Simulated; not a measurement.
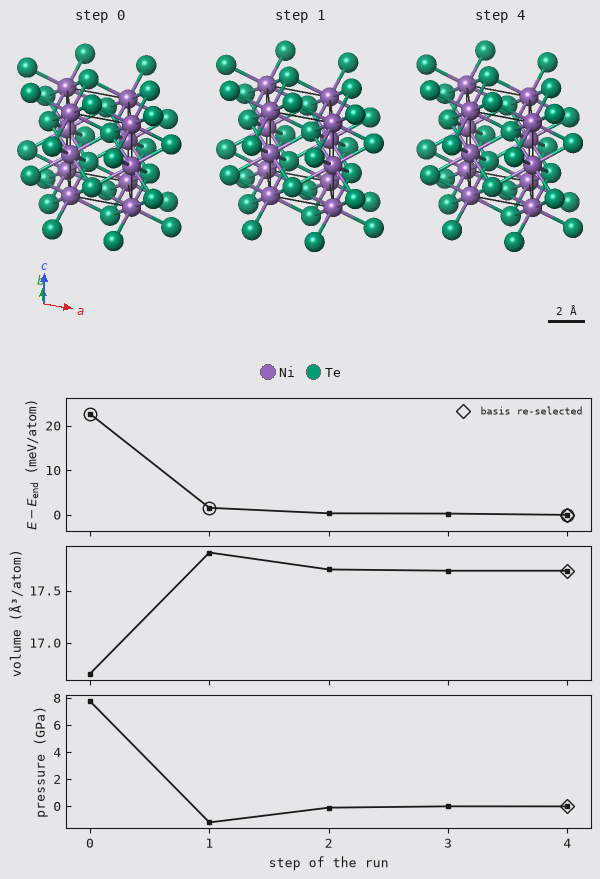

Frames of a relaxation of solid NiTe (a generated structure, set up in P6_3/mmc), marked on the history of the run. Style: ball-and-stick. Shown: the cell of the calculation, from a free direction.

Case: Sb → Te on all its sites, cell and atoms relaxed.

Level of theory: DFT PBEsol, scalar-relativistic, plane waves, PAW.

Input file:
```yaml
crystal:
  lattice:
    - [3.9059260058, 0.0, 0.0]
    - [-1.9529630029, 3.3826311463, 0.0]
    - [0.0, 0.0, 5.057332023]
  atoms:
    - { symbol: Ni, position: [0.0, 0.0, 0.0] }
    - { symbol: Ni, position: [0.0, 0.0, 0.5] }
    - { symbol: Te, position: [0.3333333333, 0.6666666667, 0.25] }
    - { symbol: Te, position: [0.6666666667, 0.3333333333, 0.75] }
basis:
  ecutwfc: 420
kpoints:
  mp_grid: { grid: [12, 12, 8] }
hamiltonian:
  xc: pbesol
scf:
  occupations: { method: gaussian, width: 0.1 }
output:
  forces: true
  stress: true
  eigenvalues: true
relax:
  adjacent_minimum: "off"
  f_tol: 0.01
  max_steps: 60
  cell: { stress_tol: 0.1 }
```

Launched with:
```bash
dft run input.yaml --threads 1 --pin off --max-ram 2560MiB --backend cpu --events-out ev --progress --plain --runs-dir out
```

### Describe the path.

No atom moves by more than 0.005 Å relative to the cell. The volume changes by +5.9 %, with a = b 3.906 → 3.971 Å (+1.7 %), c 5.057 → 5.182 Å (+2.5 %). Some distances before and after: Ni1–Te3 2.585 → 2.633 Å. The space group stays P6_3/mmc (No. 194). Over 3 accepted moves (4 points after the start) the energy falls by 22.6 meV per atom. All forces vanish by symmetry, so only the cell relaxes. Pressure: 7.76 GPa at the start and −0.02 GPa at the end. The SCF was repeated once at an unchanged geometry on a basis and grid sized afresh for the cell, which shifted the energy by 0.3 meV per atom at most. From step 0 to 1: volume +6.9 %, energy −21.1 meV per atom. From step 1 to 4: volume −1.0 %, energy −1.6 meV per atom.

The PBEsol cell relaxation behind this (4 atoms in its input) took 72 s of wall time on one thread of Arm Neoverse V2, with a peak memory of 0.49 GiB. The host was shared with other jobs. The program was a development build.
